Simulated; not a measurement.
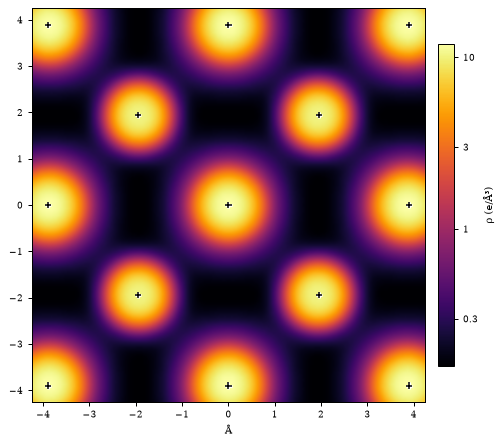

The valence charge density (pseudo) on a plane through atoms (crosses mark nuclei in the plane).

Method: Kohn-Sham DFT of a periodic cell, PBE, built-in PAW.

Candidates:
A. TiPt$_{3}$, a = 3.90 Å, b = 3.90 Å, c = 3.90 Å, α = 90.00°, β = 90.00°, γ = 90.00°. Space group Pm-3m; computed pressure about 10 GPa in this cell.
B. Zr$_{2}$Al, a = 4.90 Å, b = 4.90 Å, c = 5.94 Å, α = 90.00°, β = 90.00°, γ = 120.00°. Space group P1; a structure from a database of computed crystals, not necessarily the ambient phase; changed on purpose from its base cell (atoms moved at random by about 0.05 A); not relaxed (largest force 0.5 eV/Å).

Which candidate gave the map?

Candidate A: TiPt$_{3}$ on the (010) plane of the conventional cell, which holds Pt and Ti. Ti–Pt (2.76 Å): ρ at the midpoint is about 0.32 e/Å³, with its minimum of 0.28 e/Å³ about 1.2 Å from Ti.

Cost: of two timed runs behind this (PBE single point; inputs of 4 to 6 atoms), the shorter took 1.2 s of wall time and the longer 12 s, on 2 threads of AMD EPYC 7B13 (Zen 3) or Intel Xeon Platinum 8581C (Emerald Rapids). The hosts were shared with other jobs. The program was a development build.
